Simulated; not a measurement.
System: InGaP₂, space group R3m (No. 160).

The given structure:
```xyz
4
Lattice="1.9995 1.1544 6.5614 -1.9995 1.1544 6.5614 0.0000 -2.3088 6.5614" Properties=species:S:1:pos:R:3 pbc="T T T"
In    0.0000    0.0000    9.8563
Ga    0.0000    0.0000    0.0011
P     0.0000    0.0000    2.3496
P     0.0000    0.0000   12.3984
```

Method: proper piezoelectric stress tensor of an insulator from Berry phases at small strains, Voigt columns xx yy zz yz xz xy, Cartesian axes of the cell vectors; plane waves with PAW datasets, Γ-centred k mesh. Level: PBEsol, no spin polarisation.

- wave cutoff: 420 eV
- k mesh: 12×12×12
- occupations: fixed
- pressure: 0 GPa
- ions: clamped
- strain amplitude: 0.002

Describe the result: the piezoelectric tensor e in Voigt notation.

The largest component is e33 = −0.908 C/m². Eight components exceed 1 % of the largest: e15 = 0.476, e16 = −0.669, e21 = −0.669, e22 = 0.669, e24 = 0.476, e31 = 0.473, e32 = 0.473, e33 = −0.908 C/m².

```tsv
	xx	yy	zz	yz	xz	xy
x	0.000	0.000	0.000	0.000	0.476	-0.669
y	-0.669	0.669	0.000	0.476	0.000	0.000
z	0.473	0.473	-0.908	0.000	0.000	0.000
```

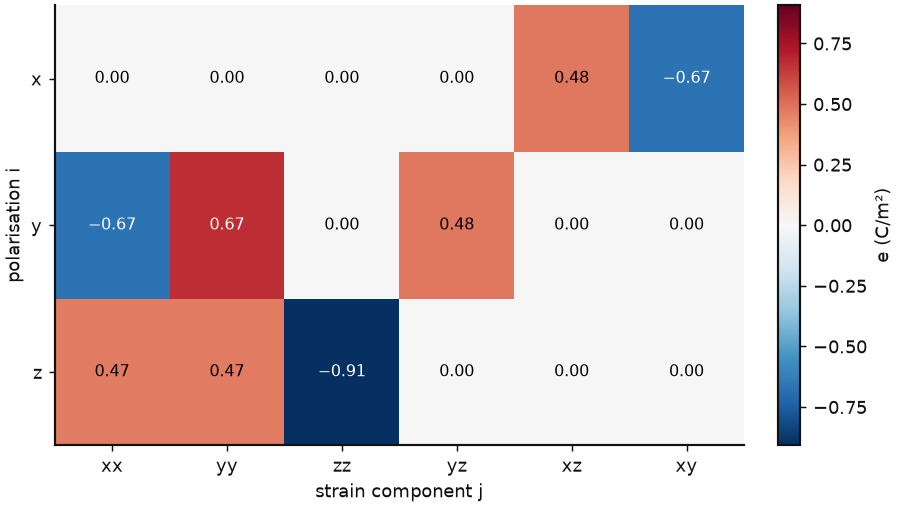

Note: a crossing between the sampled k points may be missed.

Timing: the PBEsol elastic-constant run behind this (4 atoms in its input) took 11 min (wall time) on 2 threads of Intel Xeon Platinum 8175M (Skylake/Cascade Lake), with a peak memory of 1.7 GiB. Launch command: `dft run input.yaml --threads 2 --pin off --max-ram 6144MiB --backend cpu --events-out ev --progress --plain --runs-dir out`. The host was shared with other jobs. The program was a development build.
